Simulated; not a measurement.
# Single-point calculation, with input and output: Ta$_{24}$N$_{23}$Cl (part 2 of 2)

Continued. System: Ta$_{24}$N$_{23}$Cl (defect cell, 48 atoms in the cell). Method: DFT PBE, scalar-relativistic, plane waves, PAW, spin-polarised; cutoff 420 eV, 2×2×2 k-mesh, Gaussian smearing of 0.05 eV, collinear spins. The structure derives from an entry of the Crystallography Open Database.

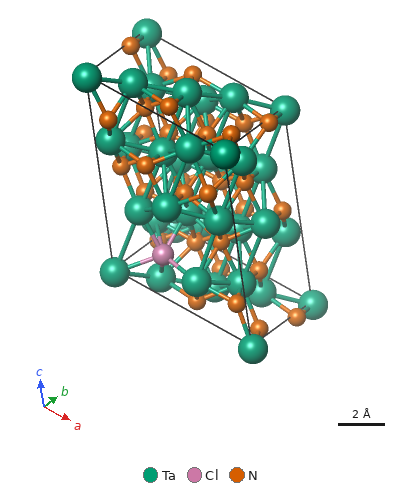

The structure (ball-and-stick view of the cell of the calculation, seen slightly off an axis). An atom can appear more than once, as a periodic image.

**What the program printed, continued**
```
  k-point 0 ↑: bands = ["-45.7141", "-45.6709", "-45.6391", "-45.6019", "-45.5867", "-45.5812", "-45.5746", "-45.5514", "-45.5207", "-45.5094", "-45.4948", "-45.4865", "-45.4620", "-45.4559", "-45.4286", "-45.4231", "-45.4129", "-45.4093", "-45.3878", "-45.3548", "-45.3131", "-45.2802", "-45.2716", "-45.1805", "-13.8981", "-13.7379", "-13.7228", "-13.5973", "-13.5684", "-13.5658", "-13.0908", "-12.9616", "-12.9565", "-12.9549", "-12.9079", "-12.9002", "-12.8974", "-12.8653", "-12.8268", "-12.7901",
      "-12.7799", "-12.7783", "-12.7599", "-12.7534", "-12.7483", "-12.7379", "-12.7230", "-12.7121", "-12.6696", "-12.6295", "-12.5317", "-12.5091", "-12.4901", "-12.4756", "-12.4601", "-12.4441", "-12.3970", "-12.3753", "-12.3734", "-12.3472", "-12.3384", "-12.3318", "-12.3102", "-12.2984", "-12.2726", "-12.2199", "-12.1832", "-12.0908", "-12.0626", "-12.0605", "-12.0120", "-12.0043", "-11.9821", "-11.9471", "-11.9428", "-11.9370", "-11.9041", "-11.8875", "-11.8683", "-11.8546",
      "-11.8514", "-11.8005", "-11.7879", "-11.7600", "-11.7498", "-11.7250", "-11.6935", "-11.6761", "-11.6134", "-11.5969", "-11.1844", "-11.1037", "-11.0965", "-11.0133", "-10.9994", "-10.9932", "1.8089", "4.4352", "5.6471", "5.8219", "5.9235", "6.1127", "6.1464", "6.1732", "6.3118", "6.3567", "6.3964", "6.4134", "6.4269", "6.4421", "6.4483", "6.4778", "6.4928", "6.4965", "6.5125", "6.5695", "6.6387", "6.6813", "7.2822", "7.6894",
      "12.0669", "12.3099", "12.3721", "13.3567", "13.6085", "14.2383", "14.2819", "14.4107", "14.4498", "14.4905", "14.4934", "14.4993", "14.5150", "14.5378", "14.5750", "14.5832", "14.6760", "14.7046", "14.7442", "14.8134", "14.9249", "14.9747", "15.0150", "15.2576", "15.4334", "15.5187", "15.6285", "15.6502", "15.8948", "15.9494", "15.9809", "16.0215", "16.0337", "16.0625", "16.1466", "16.1883", "16.2888", "16.3058", "16.3835", "16.4863",
      "16.4979", "16.6745", "16.6925", "16.7991", "16.8437", "16.9587", "17.0093", "17.1061", "17.1154", "17.1211", "17.2160", "17.2473", "17.2698", "17.3262", "17.3725", "17.4004", "17.5199", "17.5760", "17.9069", "17.9458", "17.9753", "18.0001", "18.1770", "18.4624", "18.6843", "18.7631", "18.9084", "18.9299", "18.9458", "19.0221", "19.0696", "19.2374", "19.3733", "19.4401", "19.4760", "19.6052", "20.8622", "20.8760", "20.9518", "21.0087",
      "21.0602", "21.2178", "21.2242", "21.2658", "21.2836", "21.3925", "21.4005", "21.4069", "21.4137", "21.4707", "21.5639", "21.5845", "21.5947", "21.8362", "21.9903", "22.1880", "22.2175", "22.2515", "22.2892", "22.4399", "22.5184", "22.5211", "22.6342", "22.7544", "23.2619", "24.1627", "24.2286", "24.2971", "24.3644", "24.4357", "24.5565", "24.7205", "24.8304", "24.8757", "24.9249"]
  k-point 1 ↑: bands = ["-45.7120", "-45.6759", "-45.6367", "-45.5981", "-45.5904", "-45.5810", "-45.5755", "-45.5511", "-45.5209", "-45.5012", "-45.4943", "-45.4940", "-45.4651", "-45.4529", "-45.4280", "-45.4208", "-45.4131", "-45.4114", "-45.3901", "-45.3534", "-45.3129", "-45.2784", "-45.2732", "-45.1805", "-13.8587", "-13.8361", "-13.6353", "-13.6076", "-13.5858", "-13.5667", "-13.0359", "-13.0244", "-13.0062", "-12.9468", "-12.8797", "-12.8717", "-12.8669", "-12.8568", "-12.8338", "-12.8185",
      "-12.8154", "-12.7889", "-12.7877", "-12.7618", "-12.7305", "-12.7165", "-12.7006", "-12.6901", "-12.6222", "-12.6044", "-12.5879", "-12.5335", "-12.5023", "-12.4806", "-12.4710", "-12.4544", "-12.4509", "-12.4428", "-12.3790", "-12.3593", "-12.3372", "-12.2750", "-12.2588", "-12.2261", "-12.2205", "-12.1665", "-12.1634", "-12.1514", "-12.1201", "-12.0641", "-12.0198", "-11.9914", "-11.9775", "-11.9698", "-11.9464", "-11.9441", "-11.8884", "-11.8862", "-11.8684", "-11.8452",
      "-11.8260", "-11.8184", "-11.7878", "-11.7563", "-11.7462", "-11.7364", "-11.7081", "-11.6755", "-11.6125", "-11.6016", "-11.1681", "-11.1491", "-11.0466", "-11.0374", "-10.9966", "-10.9921", "1.8181", "4.6915", "5.0124", "5.9352", "6.0350", "6.0489", "6.0995", "6.1756", "6.1851", "6.2708", "6.3180", "6.3237", "6.3552", "6.3655", "6.5009", "6.5109", "6.5527", "6.5808", "6.6521", "6.7997", "6.9702", "7.0169", "7.2330", "7.2902",
      "12.0957", "12.2891", "12.3217", "13.5100", "13.7409", "13.8148", "13.9661", "14.0456", "14.1060", "14.2605", "14.3018", "14.4029", "14.4735", "14.5708", "14.5939", "14.7377", "14.7526", "14.8133", "14.8271", "14.9738", "15.0508", "15.0986", "15.1878", "15.3599", "15.3831", "15.4143", "15.6831", "15.6840", "15.8199", "15.9513", "16.0044", "16.0354", "16.0718", "16.0851", "16.2450", "16.3203", "16.4979", "16.5144", "16.5697", "16.6579",
      "16.7991", "16.8405", "16.8975", "17.0258", "17.0420", "17.1000", "17.1319", "17.1692", "17.1824", "17.2492", "17.3209", "17.4186", "17.4993", "17.5124", "17.5233", "17.5920", "17.5937", "17.6266", "17.7851", "17.8521", "17.9578", "18.0050", "18.0981", "18.1230", "18.3393", "18.3484", "18.3807", "18.3894", "18.4731", "18.5633", "18.7518", "18.8258", "19.1364", "19.2811", "20.0228", "20.1560", "20.2738", "20.3129", "20.5788", "20.6419",
      "21.0016", "21.0138", "21.1177", "21.1206", "21.2548", "21.2984", "21.3193", "21.3438", "21.4012", "21.4182", "21.4860", "21.4897", "21.6081", "21.6725", "22.6088", "22.7334", "22.7585", "22.8124", "23.0177", "23.0250", "23.1348", "23.2244", "23.4342", "23.5543", "23.5554", "23.6036", "23.6678", "23.6901", "24.1001", "24.1468", "24.3382", "24.4854", "24.5030", "24.5711", "24.8091"]
  k-point 2 ↑: bands = ["-45.7044", "-45.6334", "-45.6305", "-45.6095", "-45.5965", "-45.5810", "-45.5735", "-45.5699", "-45.5611", "-45.5597", "-45.5162", "-45.5083", "-45.4429", "-45.4217", "-45.4135", "-45.3929", "-45.3882", "-45.3705", "-45.3684", "-45.3555", "-45.3538", "-45.2889", "-45.2858", "-45.1850", "-13.5813", "-13.5281", "-13.4914", "-13.4443", "-13.3990", "-13.3559", "-13.3383", "-13.3170", "-13.3108", "-13.2758", "-13.2377", "-13.1956", "-13.0004", "-12.9808", "-12.9464", "-12.9015",
      "-12.8865", "-12.8630", "-12.8560", "-12.8317", "-12.7463", "-12.7225", "-12.7059", "-12.6800", "-12.6688", "-12.6639", "-12.6480", "-12.6366", "-12.5993", "-12.5657", "-12.5067", "-12.4991", "-12.3662", "-12.3329", "-12.2477", "-12.2125", "-12.2056", "-12.1734", "-12.1201", "-12.1053", "-12.0826", "-12.0743", "-12.0406", "-12.0365", "-11.9998", "-11.9675", "-11.9458", "-11.9201", "-11.9036", "-11.8879", "-11.8807", "-11.8516", "-11.8509", "-11.8457", "-11.8328", "-11.8050",
      "-11.7875", "-11.7642", "-11.7463", "-11.6751", "-11.5506", "-11.5261", "-11.5059", "-11.4848", "-11.4580", "-11.4148", "-11.4025", "-11.3693", "-11.3662", "-11.3364", "-11.3264", "-11.3134", "1.8412", "5.0640", "5.2367", "5.6797", "5.7810", "5.9353", "5.9945", "6.0012", "6.0355", "6.0751", "6.1802", "6.3535", "6.4430", "6.5388", "6.5526", "6.6506", "6.7051", "6.7388", "6.7878", "6.8303", "6.9618", "7.0031", "7.0194", "7.0541",
      "12.2117", "12.3255", "12.5891", "13.8104", "13.8623", "13.8807", "13.9207", "14.0230", "14.1038", "14.1420", "14.1827", "14.2809", "14.4615", "14.6091", "14.8715", "14.9308", "14.9979", "14.9992", "15.0748", "15.2254", "15.2622", "15.3571", "15.4713", "15.4801", "15.5120", "15.6013", "15.6309", "15.7379", "15.7713", "15.9206", "15.9302", "16.0034", "16.0654", "16.0902", "16.2707", "16.3152", "16.4801", "16.5103", "16.5441", "16.5645",
      "16.5898", "16.6509", "16.6580", "16.7520", "16.8717", "16.9206", "17.0073", "17.0176", "17.1168", "17.1836", "17.2241", "17.2928", "17.3209", "17.4186", "17.4908", "17.5399", "17.5592", "17.5832", "17.6553", "17.7249", "17.8078", "17.8971", "18.0294", "18.0632", "18.1317", "18.1689", "18.1791", "18.2506", "18.3815", "18.4100", "18.7910", "18.8377", "19.6980", "19.7744", "19.8438", "19.8915", "20.0336", "20.0468", "20.2074", "20.2643",
      "20.3188", "20.4498", "20.7715", "20.8629", "21.3207", "21.4388", "21.5448", "21.5667", "21.6600", "21.7430", "21.8431", "21.8947", "22.0933", "22.1622", "22.1920", "22.2269", "22.5095", "22.6741", "22.8905", "22.9245", "23.1767", "23.2429", "23.5592", "23.5997", "23.6281", "23.7700", "23.9580", "24.0792", "24.1194", "24.1485", "24.3402", "24.4589", "24.4935", "24.6816", "24.7578"]
  k-point 7 ↓: bands = ["-45.7058", "-45.6409", "-45.6295", "-45.6209", "-45.6168", "-45.5953", "-45.5768", "-45.5547", "-45.5277", "-45.5036", "-45.4965", "-45.4922", "-45.4610", "-45.4522", "-45.4454", "-45.4186", "-45.4059", "-45.3891", "-45.3534", "-45.3424", "-45.3351", "-45.2846", "-45.2790", "-45.1839", "-13.7362", "-13.7200", "-13.7197", "-13.6921", "-13.6367", "-13.6040", "-13.1764", "-13.1087", "-13.0305", "-13.0083", "-12.9253", "-12.8717", "-12.8415", "-12.8257", "-12.7856", "-12.7687",
      "-12.7538", "-12.7484", "-12.7243", "-12.6931", "-12.6909", "-12.6777", "-12.6381", "-12.6102", "-12.5470", "-12.5369", "-12.5223", "-12.5017", "-12.5003", "-12.4861", "-12.4786", "-12.4544", "-12.4474", "-12.4402", "-12.4092", "-12.4078", "-12.4014", "-12.3714", "-12.3645", "-12.3608", "-12.2062", "-12.1958", "-12.1846", "-12.1599", "-12.1018", "-12.0828", "-12.0759", "-12.0651", "-12.0101", "-12.0078", "-11.9598", "-11.9461", "-11.8711", "-11.8461", "-11.8275", "-11.8148",
      "-11.8074", "-11.7798", "-11.7629", "-11.7506", "-11.7492", "-11.6983", "-11.6868", "-11.6573", "-11.6463", "-11.6046", "-11.0991", "-11.0752", "-11.0694", "-11.0617", "-11.0371", "-11.0359", "1.8539", "5.5073", "5.5556", "5.6932", "5.7134", "5.7270", "5.7715", "5.7750", "6.0688", "6.2497", "6.2828", "6.2928", "6.4381", "6.4917", "6.5375", "6.5485", "6.5876", "6.6052", "6.6151", "6.6467", "6.6546", "6.6984", "7.4160", "7.5582",
      "12.0546", "12.2510", "12.5673", "13.2627", "13.4570", "14.3205", "14.3713", "14.3840", "14.4371", "14.4984", "14.5821", "14.7088", "14.7422", "14.8140", "14.9681", "15.0252", "15.0537", "15.0745", "15.0783", "15.1136", "15.1271", "15.1365", "15.3442", "15.6017", "15.6573", "15.7578", "15.7662", "15.9659", "16.0579", "16.1647", "16.1783", "16.2383", "16.2837", "16.2931", "16.3256", "16.3849", "16.3859", "16.4298", "16.4347", "16.4419",
      "16.4933", "16.5015", "16.5859", "16.6211", "16.7374", "16.8450", "16.8799", "16.9433", "17.0427", "17.0742", "17.0958", "17.1115", "17.1978", "17.2006", "17.3225", "17.3695", "17.3926", "17.4499", "17.5291", "17.5301", "17.7082", "17.7122", "17.7682", "17.7805", "17.8195", "17.8538", "18.1780", "18.2045", "18.3583", "18.3666", "18.4142", "18.4399", "19.0518", "19.0630", "19.0726", "19.1295", "19.1484", "19.1980", "20.6385", "20.6968",
      "20.8124", "20.8589", "21.1790", "21.2721", "21.3359", "21.3689", "21.4894", "21.5192", "22.0296", "22.2473", "22.2634", "22.4461", "22.6156", "22.6583", "22.7311", "22.7883", "22.8224", "22.9059", "22.9516", "23.1135", "23.4006", "23.4155", "23.6349", "23.6574", "24.1222", "24.1467", "24.1968", "24.3170", "24.3309", "24.3624", "24.4643", "24.5319", "24.5333", "24.5874", "24.5913"]
--- Löwdin populations: 48 sites ---
  site symbol       q [e]    m [muB]
     0     Ta     12.4035     0.0000
     1     Ta     12.2898     0.0000
     2     Ta     12.3842     0.0000
     3     Ta     12.2771     0.0000
     4     Ta     12.2895     0.0000
     5     Ta     12.4046     0.0000
     6     Ta     12.2618     0.0000
     7     Ta     12.2646     0.0000
     8     Ta     12.2491     0.0000
     9     Ta     12.2485     0.0000
    10     Ta     12.2613     0.0000
    11     Ta     12.2642     0.0000
    12     Ta     12.4323     0.0000
    13     Ta     12.2614    -0.0000
    14     Ta     12.4470     0.0000
    15     Ta     12.2437     0.0000
    16     Ta     12.2611     0.0000
    17     Ta     12.4313     0.0000
    18     Ta     12.2563     0.0000
    19     Ta     12.2635     0.0000
    20     Ta     12.2815     0.0000
    21     Ta     12.2809     0.0000
    22     Ta     12.2575     0.0000
    23     Ta     12.2627     0.0000
    24     Cl      6.4951    -0.0000
    25      N      5.6634     0.0000
    26      N      5.6711     0.0000
    27      N      5.6728    -0.0000
    28      N      5.6607     0.0000
    29      N      5.6609    -0.0000
    30      N      5.6683    -0.0000
    31      N      5.6679    -0.0000
    32      N      5.6604    -0.0000
    33      N      5.6615    -0.0000
    34      N      5.6721    -0.0000
    35      N      5.6710     0.0000
    36      N      5.6692    -0.0000
    37      N      5.6641     0.0000
    38      N      5.6844    -0.0000
    39      N      5.6787    -0.0000
    40      N      5.6556    -0.0000
    41      N      5.6569    -0.0000
    42      N      5.6755    -0.0000
    43      N      5.6750    -0.0000
    44      N      5.6562    -0.0000
    45      N      5.6571    -0.0000
    46      N      5.6783     0.0000
    47      N      5.6849    -0.0000
  spilling = 0.004289 (of n_electrons = 434.000000)
--- Band densities, each state counted as filled ---
  window                                       electrons  max residual (eV)  cut levels
  e_range: [-0.25, 0.25]             4.625000 + 4.625000             3.0e-6           0
  e_range: [-1.2, 0]               10.375000 + 10.375000             3.7e-6           0
  e_range: [0, 1.2]                  8.875000 + 8.875000             3.0e-6           0
```

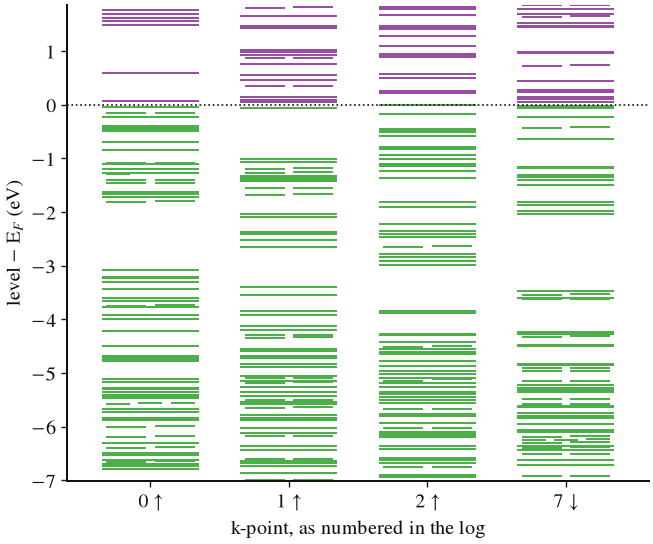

Kohn–Sham levels near the Fermi level (dotted) at the few k-points that the log prints; levels within 0.02 eV of each other stand side by side. The system is metallic on the full mesh.

Run time: the run behind this (48 atoms in its input, 3 SCF iterations) took 3.9 min of wall time on 8 threads of Arm Neoverse V2, with a peak memory of 5.9 GiB. Command: `dft run input.yaml --threads 8 --pin off --max-ram 16384MiB --backend cpu --events-out ev --progress --plain --runs-dir out`. The host was shared, and the program was a development build.
